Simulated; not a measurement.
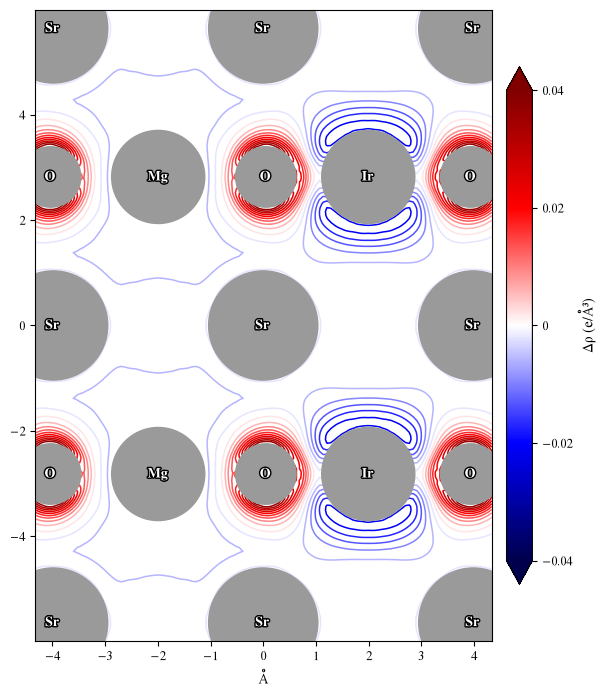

Sr2MgIrO6: difference of two self-consistent densities at the same geometry, ρ(r2SCAN) − ρ(PBEsol), on the (101) plane of the conventional cell. Grey discs cover the cores, where the PAW densities can't be compared. Cores are masked to 1.0 Å (Sr), 0.9 Å (Mg), 0.9 Å (Ir) and 0.6 Å (O).

Space group Fm-3m; not relaxed (largest force 0.5 eV/Å); spin-polarised. Spin-orbit coupling, left out here, splits and shifts the levels of such heavy elements, by tenths of an eV up to several eV. The cell comes from a database of computed structures, not from a measurement.

Both runs: unnamed code, scalar-relativistic, plane waves and PAW, same cutoff, k-points and PAW files (made with PBE).

Q: How does the change of level move the electrons?

A: Against PBEsol, and outside the masked cores, the largest gain lies at the edge of the masked core of O, and the largest loss lies at the edge of the masked core of Ir. Bader charges are Sr +1.60, Mg +1.74, Ir +2.04 and O −1.16 e with PBEsol and Sr +1.65, Mg +1.77, Ir +2.24 and O −1.22 e with r2SCAN. At this volume the pressure is −7 GPa with PBEsol and −6 GPa with r2SCAN. The integrated |spin density| goes from 1.5 to 3.1 μB in the cell of the calculation, and part of the map comes from this change.

Run times: 110 s (r2SCAN) and 76 s (base cell), on 2 threads of Arm Neoverse N1, on a shared host.
